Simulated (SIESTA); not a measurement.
# Nd: 7 runs along one coordinate

System: Nd (Fm-3m, 1 atom in the cell).
Method: Kohn-Sham DFT of a periodic cell, PBE, PseudoDojo 3+ lanthanides (4f in the core), converted to PSML, spin-polarised (SIESTA 5.4.2).

The 7 runs differ only in the geometry, by an even scaling of the cell at fixed fractional positions. The structure derives from a Materials Project entry.

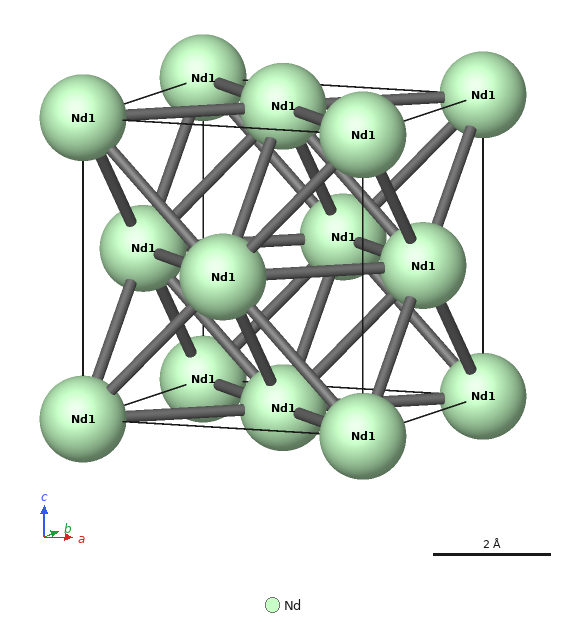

Figure 1. The structure of run 4 (ball-and-stick view of the cell 4 times as large as that of the calculation, set on its symmetry axes, seen slightly off an axis; atoms are numbered from 1 in the order of the input).

**The input of run 4**
```
SystemName                      Nd
SystemLabel                     Nd
NumberOfSpecies                 1
NumberOfAtoms                   1
%block ChemicalSpeciesLabel
  1  60 Nd
%endblock ChemicalSpeciesLabel
%include structure.fdf

%block kgrid.MonkhorstPack
    9   0   0  0.0
    0   9   0  0.0
    0   0   9  0.0
%endblock kgrid.MonkhorstPack
XC.Functional                   GGA
XC.Authors                      PBE
PAO.BasisSize                   DZP
PAO.EnergyShift                 0.002 Ry
Mesh.Cutoff                     800 Ry
Spin                            polarized
%block DM.InitSpin
    1   3.000
%endblock DM.InitSpin
OccupationFunction              FD
ElectronicTemperature           0.05 eV
MaxSCFIterations                200
SCF.MustConverge                false
SCF.Mixer.Method                Pulay
SCF.Mixer.Weight                0.1
SCF.Mixer.History               10
SCF.DM.Tolerance                5.0e-05
SCF.H.Tolerance                 1.0e-03 eV
WriteForces                     true
Charge.Mulliken                 end
Charge.Hirshfeld                end
Charge.Voronoi                  end
SaveRho                         true
SaveElectrostaticPotential      true
%block SyntheticAtoms
  1
  6 6 5 5
  2.0 0.0 1.0 0.0
%endblock SyntheticAtoms
%block PAO.Basis
  Nd 5
  n=5 0 1
    4.073
  n=6 0 2
    9.500 0.000
  n=5 1 1
    4.849
  n=6 1 1
    9.500
  n=5 2 2
    8.844 0.000
%endblock PAO.Basis
```

**File structure.fdf of run 4**
```
LatticeConstant                 1.0 Ang
%block LatticeVectors
     0.0000000000     2.6049204508     2.6049204508
     2.6049204508     0.0000000000     2.6049204508
     2.6049204508     2.6049204508     0.0000000000
%endblock LatticeVectors
AtomicCoordinatesFormat         Fractional
%block AtomicCoordinatesAndAtomicSpecies
     0.0000000000     0.0000000000     0.0000000000  1  Nd
%endblock AtomicCoordinatesAndAtomicSpecies
```

Command:
```bash
siesta Nd.fdf > Nd.out 2>&1
```

Lattice vectors (Å) and fractional positions of run 4:
```
   0.000000    2.604920    2.604920
   2.604920    0.000000    2.604920
   2.604920    2.604920    0.000000
Nd  0.000000  0.000000  0.000000
```

Run 5 has the same physical settings and fractional positions; its lattice vectors (Å) are:
```
   0.000000    2.622172    2.622172
   2.622172    0.000000    2.622172
   2.622172    2.622172    0.000000
```

**Results, with one run withheld**

| run | volume per atom (Å³) | free energy per atom, from the lowest run given (meV) | pressure (GPa) |
| --- | --- | --- | --- |
| 1 | 33.231 | 24.46 | 3.19 |
| 2 | 33.938 | 12.48 | 2.26 |
| 3 | 34.645 | 4.45 | 1.41 |
| 4 | 35.352 | 0.00 | 0.63 |
| 5 | 36.059 | ? | ? |
| 6 | 36.766 | 0.81 | −0.77 |
| 7 | 37.473 | 5.62 | −1.39 |

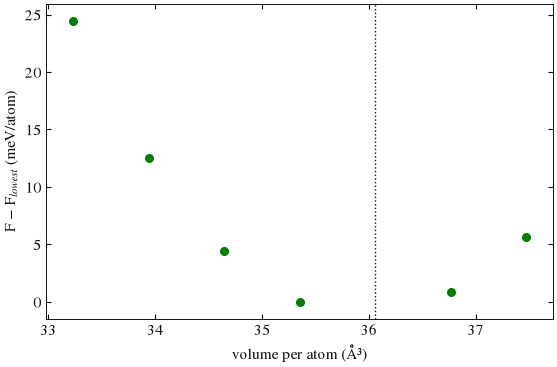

Figure 2. Free energy per atom of the runs given; the dotted line marks run 5.

Fit the runs given and predict run 5.

A cubic polynomial in V^(−2/3) (the Birch–Murnaghan form), fitted to the 6 runs given, misses them by at most 0.02 meV per atom. With x = V^(−2/3) − 0.09314 Å⁻², it reads F = 0.75774 + 2852.2 x + 1.0508e+06 x² − 5.6074e+06 x³ (meV per atom). At run 5 it gives −1.13 meV per atom, and the run itself gives −1.14. The slope of the fit gives a pressure −dF/dV of −0.10 GPa there, and the run prints −0.09 GPa. The fit has its minimum at 35.955 Å³ per atom, where V d²F/dV² gives 35.8 GPa: the bulk modulus at this level, since symmetry fixes the shape and the positions.

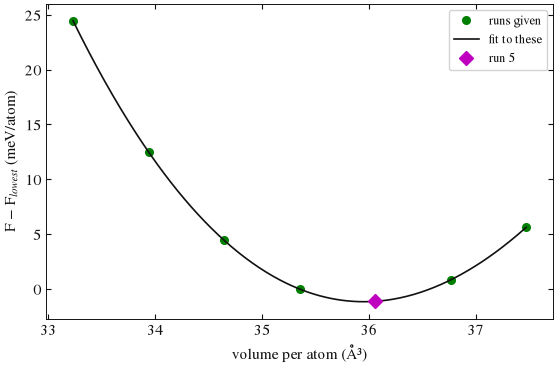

Figure 3. The fit and the withheld run.

**Some lines of the output (run 5)**
```
[...]
outcell: Cell volume (Ang**3)        :     36.0590
stepf: Fermi-Dirac step function
siesta: Etot    =     -1039.706469
siesta: FreeEng =     -1039.718519
        iscf     Eharris(eV)        E_KS(eV)     FreeEng(eV)     dDmax    Ef(eV) dHmax(eV)
siesta: E_KS(eV) =            -1039.7872
siesta: E_KS - E_eggbox =     -1039.7872
siesta: Etot    =     -1039.787215
siesta: FreeEng =     -1039.800909
siesta:         Fermi =      -5.070421
siesta: Cell volume =         36.058990 Ang**3
    Orbital volume contribution        =           2.405254 eV
```

Notes: Points of doubt noted for this run: mulliken charges mean little with such far-reaching orbitals; trivalent lanthanide file without f moment. With a small basis of atomic orbitals these values can differ much from converged plane-wave results.

Cost: 7 timed runs behind this (PBE single point) took 65 to 80 s of wall time each (median 69 s), on one thread of Intel Xeon 6975P-C (Granite Rapids). The hosts were shared with other jobs, which can slow a run.
